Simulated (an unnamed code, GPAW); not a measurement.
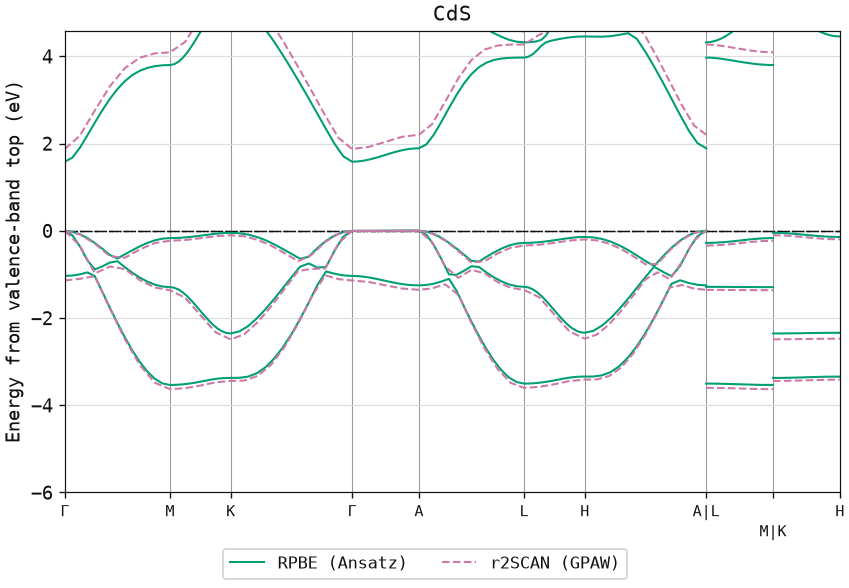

Band structures of CdS, space group P3m1 (No. 156), 2 atoms in the cell (a = 4.261 Å, c = 5.804 Å (hexagonal axes)), by two methods on the same cell. Each is counted from its own valence-band top.

> How do the methods compare?

RPBE (unnamed code) gives a gap of 1.58 eV along the path and r2SCAN (GPAW) gives a gap of 1.87 eV along the path.

Settings. RPBE (unnamed code): unnamed-code PAW, no spin polarisation, no spin-orbit coupling, 7×7×5 k mesh, 420 eV cutoff, Fermi-Dirac smearing of 0.05 eV (unnamed code). r2SCAN (GPAW): GPAW PAW data sets (gpaw-data 1.2.1), no spin polarisation, no spin-orbit coupling, 6×6×4 k mesh, 600 eV cutoff, Fermi-Dirac smearing of 0.05 eV (GPAW 26.7.0).

Bands are joined in order of energy. The two runs differ in program as well. The PAW data sets were made with another functional. LDA, GGA and most meta-GGA functionals understate gaps. The usual form of CdS is wurtzite or zincblende.

Wall-clock times with 2 atoms in the input: RPBE band structure in the unnamed code, 7.3 s on 2 threads of Arm Neoverse V1. The hosts were shared, and the unnamed code was a development build.
